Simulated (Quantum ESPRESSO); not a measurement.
**Projected density-of-states run, with input and output: NiSi2 (part 2 of 2)**

NiSi2 (Fm-3m, 3 atoms in the cell); Kohn-Sham DFT of a periodic cell, PBEsol, GBRV 1.5 PBEsol, spin-polarised (Quantum ESPRESSO 7.5); cutoff 612.26 eV, 6×6×6 k-mesh, fermi-dirac of 0.05 eV, collinear spins. The structure derives from an entry of the Crystallography Open Database.

Geometry of the input (Å; fractional positions):
```
0.0000  2.7030  2.7030
2.7030  0.0000  2.7030
2.7030  2.7030  0.0000
Ni 0.0000  0.0000  0.0000
Si 0.7500  0.7500  0.7500
Si 0.2500  0.2500  0.2500
```

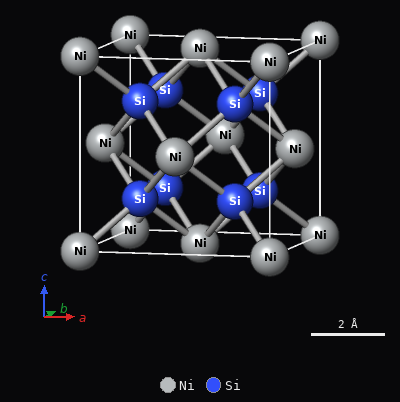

Fig. 1: The input geometry (ball-and-stick view of the cell 4 times as large as that of the calculation, set on its symmetry axes, seen slightly off an axis). An atom can appear more than once, as a periodic image.

**Log, continued**
```
     iteration # 22     ecut=    45.00 Ry     beta= 0.30
     Davidson diagonalization with overlap
     ethr =  4.63E-08,  avg # of iterations =  1.0

     total energy              =    -362.30409402 Ry
     estimated scf accuracy    <       0.00001818 Ry

     total magnetization       =     0.00 Bohr mag/cell
     absolute magnetization    =     0.01 Bohr mag/cell

     iteration # 23     ecut=    45.00 Ry     beta= 0.30
     Davidson diagonalization with overlap
     ethr =  4.63E-08,  avg # of iterations =  1.1

     total energy              =    -362.30409324 Ry
     estimated scf accuracy    <       0.00000607 Ry

     total magnetization       =     0.00 Bohr mag/cell
     absolute magnetization    =     0.00 Bohr mag/cell

     iteration # 24     ecut=    45.00 Ry     beta= 0.30
     Davidson diagonalization with overlap
     ethr =  2.33E-08,  avg # of iterations =  1.8

     total energy              =    -362.30409411 Ry
     estimated scf accuracy    <       0.00000003 Ry

     total magnetization       =    -0.00 Bohr mag/cell
     absolute magnetization    =     0.00 Bohr mag/cell

     iteration # 25     ecut=    45.00 Ry     beta= 0.30
     Davidson diagonalization with overlap
     ethr =  1.00E-10,  avg # of iterations =  3.4

     total energy              =    -362.30409411 Ry
     estimated scf accuracy    <       0.00000002 Ry

     total magnetization       =    -0.00 Bohr mag/cell
     absolute magnetization    =     0.00 Bohr mag/cell

     iteration # 26     ecut=    45.00 Ry     beta= 0.30
     Davidson diagonalization with overlap
     ethr =  8.70E-11,  avg # of iterations =  2.0

     Magnetic moment per site  (integrated on atomic sphere of radius R)
     atom   1 (R=0.253)  charge= 16.5874  magn=  0.0000
     atom   2 (R=0.253)  charge=  1.7599  magn=  0.0000
     atom   3 (R=0.253)  charge=  1.7599  magn=  0.0000

     End of self-consistent calculation

 ------ SPIN UP ------------

          k = 0.0000 0.0000 0.0000 (  1363 PWs)   bands (ev):

   -91.2635 -51.8151 -51.8151 -51.8151  -0.8087   7.8575   7.8575   7.8575
     9.5662   9.5662  12.7707  14.8088  14.8088  14.8088  15.3090  15.3090
    15.3090  17.7564  17.7564  17.7564  20.0175  20.0175  22.0116

          k = 0.1179 0.1179-0.1179 (  1369 PWs)   bands (ev):

   -91.2635 -51.8154 -51.8152 -51.8152  -0.3973   7.0542   7.9810   7.9810
     9.5033   9.5033  11.6503  13.6042  13.6042  13.7575  16.0006  16.0006
    16.9970  17.4700  17.4700  17.9867  22.1305  22.1305  23.8393

          k = 0.2357 0.2357-0.2357 (  1362 PWs)   bands (ev):

   -91.2635 -51.8159 -51.8152 -51.8152   0.8051   5.0668   8.2056   8.2056
     9.5411   9.5411   9.8811  12.3158  12.3158  14.5019  15.1754  15.1754
    16.0448  19.8041  19.8041  20.4514  25.5672  25.5672  26.8444

          k =-0.3536-0.3536 0.3536 (  1380 PWs)   bands (ev):

   -91.2635 -51.8162 -51.8153 -51.8153   2.4312   3.0354   8.2795   8.2795
     9.3461   9.7528   9.7528  11.6132  11.6132  14.7939  14.8991  14.8991
    15.6712  22.2275  22.2275  22.9932  24.1304  24.1585  24.1585

          k = 0.2357 0.0000-0.0000 (  1371 PWs)   bands (ev):

   -91.2635 -51.8154 -51.8152 -51.8152  -0.2604   7.1624   7.9141   7.9141
     9.1923   9.6657  12.3395  12.3395  12.7052  13.1012  15.5492  16.4432
    18.0929  18.0929  18.8644  18.8644  20.1674  22.8634  24.1935

          k = 0.3536 0.1179-0.1179 (  1353 PWs)   bands (ev):

   -91.2635 -51.8158 -51.8153 -51.8153   0.6784   5.9026   8.0637   8.0752
     8.8302   9.7497  10.1512  11.3558  11.7913  13.4097  16.1060  17.1358
    17.2067  17.9542  21.0794  21.3205  22.6349  25.1956  26.8385

          k =-0.2357-0.4714 0.4714 (  1356 PWs)   bands (ev):

   -91.2635 -51.8161 -51.8155 -51.8154   2.3113   3.8113   7.8029   8.3195
     8.7266   9.5828   9.7281  10.8673  10.9882  13.6699  16.0590  17.0082
    17.7532  18.8233  22.4875  23.0089  24.4826  24.6642  26.8793

          k =-0.1179-0.3536 0.3536 (  1355 PWs)   bands (ev):

   -91.2635 -51.8160 -51.8155 -51.8153   1.7075   4.4977   7.5088   8.5254
     9.1662   9.2339   9.8286  10.5460  11.8625  14.1155  15.5326  16.2382
    18.5059  19.5915  19.9014  22.1402  24.6442  25.1118  27.7097

          k = 0.0000-0.2357 0.2357 (  1366 PWs)   bands (ev):

   -91.2635 -51.8156 -51.8153 -51.8152   0.2785   6.2498   7.7032   8.3036
     9.2167   9.6452  10.6217  11.1588  13.4292  15.0418  15.1263  15.2051
    17.4842  18.0919  18.7449  21.1331  21.6821  25.4175  25.9290

          k = 0.4714 0.0000-0.0000 (  1347 PWs)   bands (ev):

   -91.2635 -51.8159 -51.8154 -51.8154   1.3339   6.1555   7.4051   8.1668
     8.1668   9.8705  10.2467  10.4139  10.4139  12.6878  14.6316  19.7968
    19.7968  19.9471  20.5493  23.1632  23.1632  25.0907  26.6661

          k =-0.1179-0.5893 0.5893 (  1358 PWs)   bands (ev):

   -91.2635 -51.8161 -51.8156 -51.8155   2.6678   5.1194   6.1532   8.1064
     8.4339   9.5198   9.6292  10.2043  10.3009  13.0909  15.4791  18.4094
    19.7273  21.2536  23.0161  23.5044  24.1984  25.8136  26.2181

          k =-0.0000-0.4714 0.4714 (  1360 PWs)   bands (ev):

   -91.2635 -51.8159 -51.8159 -51.8154   3.2768   4.0618   6.0195   8.2793
     8.7338   9.1301   9.8130  10.1253  10.8270  13.4928  16.9759  18.2660
    18.4676  20.7137  20.8297  21.4276  24.7826  27.4493  27.8547

          k =-0.7071 0.0000 0.0000 (  1362 PWs)   bands (ev):

   -91.2635 -51.8162 -51.8155 -51.8155   3.2161   4.9777   5.7552   8.5293
     8.5293   9.4747   9.4747   9.6165   9.9757  12.6913  14.4189  20.8025
    21.3679  21.3679  22.8294  24.0763  24.0763  27.3162  27.8456

          k =-0.2357-0.4714 0.7071 (  1360 PWs)   bands (ev):

   -91.2635 -51.8159 -51.8156 -51.8154   1.8396   5.1933   7.2258   7.8162
     8.6908   9.4087   9.9220  10.1792  11.1688  14.1433  15.6570  16.7854
    18.8929  20.2570  21.6149  22.3175  23.8037  25.1402  27.0841

          k =-0.1179-0.3536 0.5893 (  1358 PWs)   bands (ev):

   -91.2635 -51.8160 -51.8157 -51.8154   3.4451   3.7453   6.9364   7.0413
     8.9532   9.4362   9.6362  10.1496  10.7831  14.6793  15.2402  18.6728
    18.8412  19.8930  20.3536  24.1074  24.9811  26.0577  26.2238

          k =-0.7071 0.2357 0.0000 (  1368 PWs)   bands (ev):

   -91.2635 -51.8160 -51.8157 -51.8155   3.6417   4.7911   5.4837   6.9814
     9.1212   9.4386   9.4759   9.8974  10.5316  13.8725  16.0887  17.1085
    20.2350  21.4361  22.5366  23.8283  24.6600  26.0658  26.5167

 ------ SPIN DOWN ----------

          k = 0.0000 0.0000 0.0000 (  1363 PWs)   bands (ev):

   -91.2634 -51.8150 -51.8150 -51.8150  -0.8087   7.8575   7.8575   7.8575
     9.5662   9.5662  12.7707  14.8088  14.8088  14.8088  15.3090  15.3090
    15.3090  17.7564  17.7564  17.7564  20.0175  20.0175  22.0117

          k = 0.1179 0.1179-0.1179 (  1369 PWs)   bands (ev):

   -91.2634 -51.8153 -51.8151 -51.8151  -0.3973   7.0542   7.9810   7.9810
     9.5033   9.5033  11.6503  13.6042  13.6042  13.7575  16.0006  16.0006
    16.9971  17.4701  17.4701  17.9868  22.1305  22.1305  23.8393

          k = 0.2357 0.2357-0.2357 (  1362 PWs)   bands (ev):

   -91.2634 -51.8159 -51.8152 -51.8152   0.8051   5.0668   8.2056   8.2056
     9.5411   9.5411   9.8812  12.3158  12.3158  14.5020  15.1755  15.1755
    16.0448  19.8041  19.8041  20.4514  25.5672  25.5672  26.8445

          k =-0.3536-0.3536 0.3536 (  1380 PWs)   bands (ev):

   -91.2634 -51.8161 -51.8152 -51.8152   2.4311   3.0354   8.2795   8.2795
     9.3461   9.7528   9.7528  11.6132  11.6132  14.7939  14.8992  14.8992
    15.6712  22.2275  22.2275  22.9932  24.1304  24.1585  24.1585

          k = 0.2357 0.0000-0.0000 (  1371 PWs)   bands (ev):

   -91.2634 -51.8153 -51.8152 -51.8152  -0.2604   7.1624   7.9141   7.9141
     9.1923   9.6657  12.3395  12.3395  12.7052  13.1011  15.5493  16.4432
    18.0929  18.0929  18.8644  18.8644  20.1675  22.8634  24.1936

          k = 0.3536 0.1179-0.1179 (  1353 PWs)   bands (ev):

   -91.2634 -51.8157 -51.8153 -51.8153   0.6784   5.9026   8.0637   8.0752
     8.8302   9.7497  10.1512  11.3559  11.7913  13.4097  16.1060  17.1359
    17.2068  17.9543  21.0795  21.3205  22.6349  25.1956  26.8385

          k =-0.2357-0.4714 0.4714 (  1356 PWs)   bands (ev):

   -91.2634 -51.8160 -51.8154 -51.8153   2.3113   3.8113   7.8029   8.3195
     8.7266   9.5829   9.7281  10.8673  10.9882  13.6699  16.0590  17.0082
    17.7532  18.8233  22.4875  23.0089  24.4826  24.6643  26.8793

          k =-0.1179-0.3536 0.3536 (  1355 PWs)   bands (ev):

   -91.2634 -51.8159 -51.8154 -51.8152   1.7075   4.4977   7.5088   8.5254
     9.1662   9.2339   9.8286  10.5460  11.8625  14.1155  15.5326  16.2382
    18.5059  19.5915  19.9014  22.1402  24.6442  25.1118  27.7097

          k = 0.0000-0.2357 0.2357 (  1366 PWs)   bands (ev):

   -91.2634 -51.8156 -51.8153 -51.8151   0.2785   6.2498   7.7032   8.3036
     9.2167   9.6452  10.6217  11.1588  13.4291  15.0418  15.1263  15.2051
    17.4842  18.0919  18.7449  21.1331  21.6821  25.4175  25.9290

          k = 0.4714 0.0000-0.0000 (  1347 PWs)   bands (ev):

   -91.2634 -51.8159 -51.8154 -51.8154   1.3339   6.1555   7.4051   8.1668
     8.1668   9.8705  10.2467  10.4139  10.4139  12.6878  14.6316  19.7969
    19.7969  19.9471  20.5493  23.1632  23.1632  25.0908  26.6661

          k =-0.1179-0.5893 0.5893 (  1358 PWs)   bands (ev):

   -91.2634 -51.8160 -51.8155 -51.8154   2.6678   5.1194   6.1532   8.1064
     8.4339   9.5198   9.6292  10.2044  10.3009  13.0909  15.4791  18.4094
    19.7273  21.2536  23.0161  23.5044  24.1984  25.8136  26.2181

          k =-0.0000-0.4714 0.4714 (  1360 PWs)   bands (ev):

   -91.2634 -51.8158 -51.8158 -51.8153   3.2768   4.0618   6.0195   8.2793
     8.7338   9.1301   9.8130  10.1253  10.8270  13.4928  16.9759  18.2660
    18.4676  20.7138  20.8297  21.4276  24.7826  27.4493  27.8547

          k =-0.7071 0.0000 0.0000 (  1362 PWs)   bands (ev):

   -91.2634 -51.8161 -51.8155 -51.8155   3.2161   4.9777   5.7552   8.5293
     8.5293   9.4747   9.4747   9.6165   9.9758  12.6914  14.4189  20.8025
    21.3679  21.3679  22.8294  24.0763  24.0763  27.3162  27.8459

          k =-0.2357-0.4714 0.7071 (  1360 PWs)   bands (ev):

   -91.2634 -51.8159 -51.8155 -51.8153   1.8396   5.1933   7.2259   7.8162
     8.6908   9.4087   9.9220  10.1793  11.1689  14.1433  15.6570  16.7854
    18.8929  20.2570  21.6149  22.3175  23.8037  25.1402  27.0841

          k =-0.1179-0.3536 0.5893 (  1358 PWs)   bands (ev):

   -91.2634 -51.8159 -51.8157 -51.8154   3.4450   3.7453   6.9364   7.0413
     8.9532   9.4362   9.6362  10.1497  10.7831  14.6794  15.2402  18.6728
    18.8412  19.8931  20.3536  24.1074  24.9811  26.0577  26.2238

          k =-0.7071 0.2357 0.0000 (  1368 PWs)   bands (ev):

   -91.2634 -51.8160 -51.8156 -51.8155   3.6417   4.7911   5.4837   6.9814
     9.1212   9.4386   9.4760   9.8974  10.5316  13.8726  16.0888  17.1085
    20.2350  21.4362  22.5366  23.8283  24.6600  26.0659  26.5167

     the Fermi energy is    13.1343 ev

!    total energy              =    -362.30409412 Ry
     estimated scf accuracy    <          1.7E-10 Ry
     smearing contrib. (-TS)   =      -0.00066016 Ry
     internal energy E=F+TS    =    -362.30343396 Ry

     The total energy is F=E-TS. E is the sum of the following terms:
     one-electron contribution =    -290.80364801 Ry
     hartree contribution      =     158.25851304 Ry
     xc contribution           =     -43.96483511 Ry
     ewald contribution        =    -185.79346389 Ry

     total magnetization       =     0.00 Bohr mag/cell
     absolute magnetization    =     0.00 Bohr mag/cell

     convergence has been achieved in  26 iterations

     Forces acting on atoms (cartesian axes, Ry/au):

     atom    1 type  1   force =    -0.00000000   -0.00000000    0.00000000
     atom    2 type  2   force =     0.00000000    0.00000000    0.00000000
     atom    3 type  2   force =     0.00000000    0.00000000    0.00000000

     Total force =     0.000000     Total SCF correction =     0.000000

     Computing stress (Cartesian axis) and pressure

          total   stress  (Ry/bohr**3)                   (kbar)     P=       -7.70
  -0.00005233  -0.00000000  -0.00000000           -7.70       -0.00       -0.00
  -0.00000000  -0.00005233  -0.00000000           -0.00       -7.70       -0.00
  -0.00000000  -0.00000000  -0.00005233           -0.00       -0.00       -7.70

=------------------------------------------------------------------------------=
   JOB DONE.
=------------------------------------------------------------------------------=
```

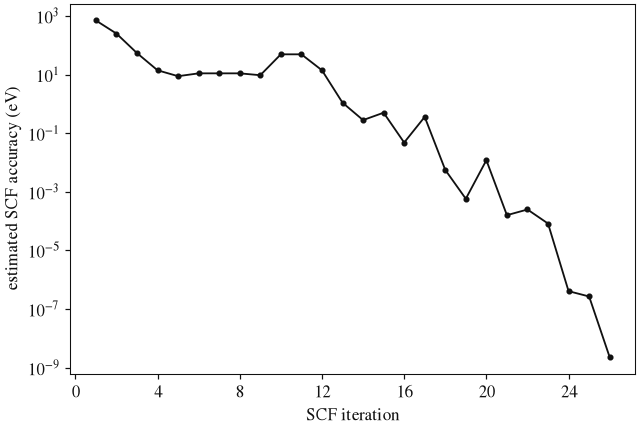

Fig. 2: Convergence of the self-consistent field: estimated SCF accuracy against the iteration. The field takes 26 iterations in all.

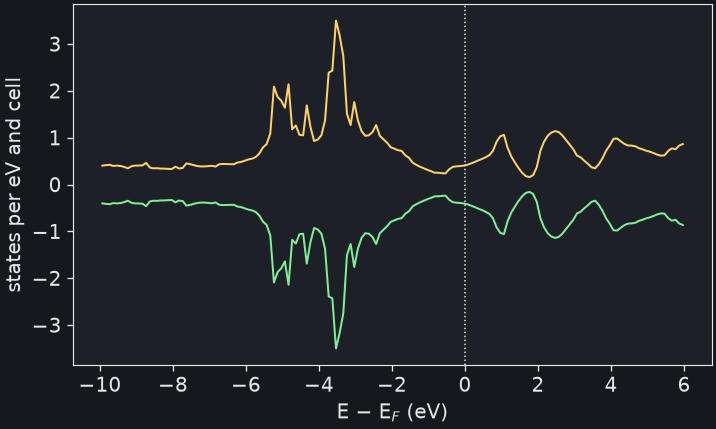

Fig. 3: Density of states from the levels on the mesh of the run, whose fine structure reflects that mesh, with energies from the Fermi level of the run (spin down drawn downwards). At the top of the window the curve may fall because the computed bands end.

**Summary**

```json
{"quantity": "outcome", "value": "converged"}
{"quantity": "space group (tolerance 0.01 Å)", "value": "Fm-3m (225)"}
{"quantity": "electrons treated", "value": "26"}
{"quantity": "free energy", "value": "−4929.3983 eV"}
{"quantity": "Fermi energy", "value": "13.134 eV"}
{"quantity": "gap on the k-point mesh", "value": "none (metallic)"}
{"quantity": "net moment of the cell", "value": "0.00 μB"}
{"quantity": "integrated absolute moment", "value": "0.00 μB"}
{"quantity": "pressure", "value": "−0.77 GPa"}
{"quantity": "largest force (length of the vector)", "value": "under 0.001 eV/Å"}
{"quantity": "wall time", "value": "38 s (CPU time 74 s)"}
{"quantity": "peak memory", "value": "0.24 GiB"}
```

**Remarks**

Points of doubt noted for this run: coarse mesh.

Hardware used: 2 MPI ranks of Arm Neoverse V2. The host was shared with other jobs.
